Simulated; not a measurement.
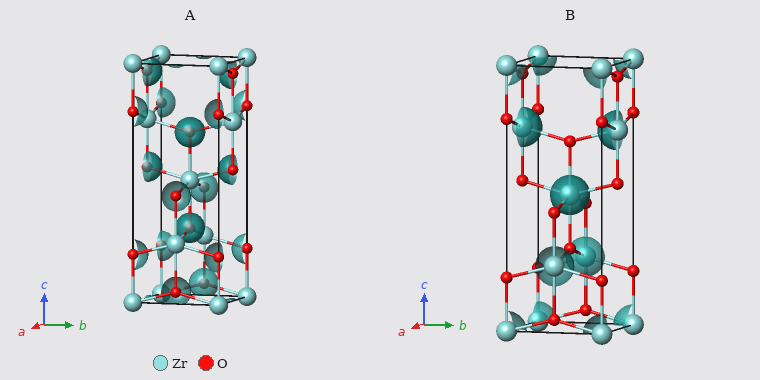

ZrO2: densities of the states in two energy windows, as isosurfaces (each at a level of its own) in the conventional cell.

Space group I4_1/amd; the calculation finds a residual pressure of about 3 GPa at this fixed cell. This isn't the usual form at ambient conditions. The cell comes from a database of computed structures, not from a measurement.

The calculation used DFT PBE, scalar-relativistic, plane waves, PAW.

Core electrons are frozen (PAW), so the fields are smoothed inside the atomic spheres.

**Match the panels to the energy ranges (zero at the valence-band maximum): −25.6 to −24.8 eV and −16.6 to −14.8 eV.**

Panel A: −16.6 to −14.8 eV, a separate group of bands (semicore or deep states), mainly O 2s (80 %) and Zr 4d (10 %).
Panel B: −25.6 to −24.8 eV, a separate group of bands (semicore or deep states), mainly Zr 4p (95 %).
The characters are Löwdin shares on a minimal set of atomic orbitals.

The run took 4.9 s on 2 threads of Arm Neoverse V1 (shared host), peak memory 0.44 GiB.
